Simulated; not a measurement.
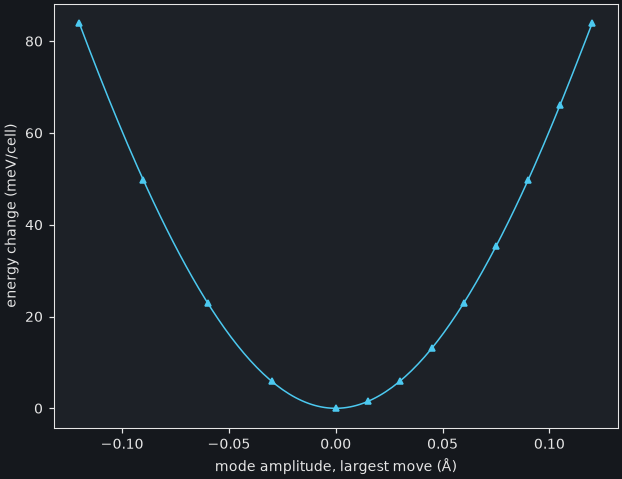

The figure shows the energy change against mode amplitude.

Calculation: a normal mode of the cell frozen into a crystal at growing amplitude, by plane-wave density functional theory with PAW datasets, free energies less that of the undisturbed cell, pressure positive in compression; scalar-relativistic. Level: PBEsol, no spin polarisation.

> For which of these solids was it computed?
A. W, Im-3m (No. 229), 16.3 Å³/atom
B. Ta₂C, P-3m1 (No. 164), 13.6 Å³/atom
C. Pt, Fm-3m (No. 225), 15.0 Å³/atom

C, Pt: energy change from 0.0 meV/cell to 83.9 meV/cell. The others give: Ta₂C, energy change from 0.0 meV/cell to 1209.6 meV/cell; W, energy change from 0.0 meV/cell to 257.3 meV/cell.

For W, limits of the calculation: reference crystal is not relaxed.

Run times: 27 of the runs behind this (PBEsol single point; inputs of 2 to 6 atoms) took 1.8 to 55 s of wall time each (median 14 s), on 2 threads of various AMD EPYC and Intel Xeon processors. The hosts were shared, and the program was a development build.
